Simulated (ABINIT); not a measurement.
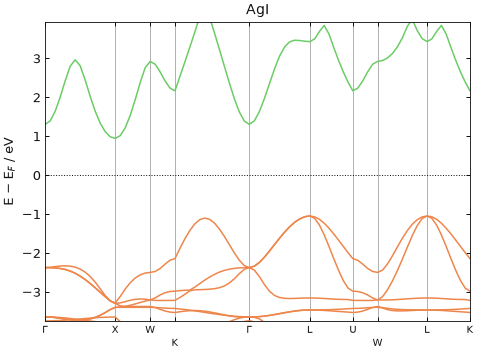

Band structure. Energies are counted from the Fermi level. The path runs straight from each named point to the next.

The material is rocksalt AgI, space group Fm-3m, 2 atoms in the primitive cell; cubic a = 6.169 Å.

Method: TB-mBJ, JTH PAW LDA v2.0, no spin polarisation, no spin-orbit coupling, 8×8×8 k mesh, 544 eV cutoff, Fermi-Dirac smearing of 0.05 eV (ABINIT 10.8.3 (patched build)).

Question: Is there a gap? Give its size, its kind and where the band edges lie.

Answer: A semiconductor. The gap along this path is 1.99 eV and indirect, from the valence-band top at L to the conduction-band bottom at X; the smallest direct gap is 3.68 eV, at Γ.

Question: How many bands meet at the valence-band top?

Answer: Two bands meet at the valence-band top at L: it is doubly degenerate (spin aside).

Question: What are the direct gaps at L, K and X?

Answer: The direct gaps are 4.48 eV at L, 4.31 eV at K and 4.23 eV at X.

The constant c of TB-mBJ comes from the pseudo density here, which moves gaps by up to 0.3 eV between sets of potentials. The PAW data sets were made with another functional. Spin-orbit coupling is left out, which matters for I. The usual form of AgI is wurtzite or zincblende.

Cost: the TB-mBJ band structure behind this (2 atoms in its input) took 2 min of wall time on 4 MPI ranks of Arm Neoverse V2. The command was `mpirun --bind-to none -np 4 abinit run.abi > log 2>&1`. The host was shared, so the time is rough.
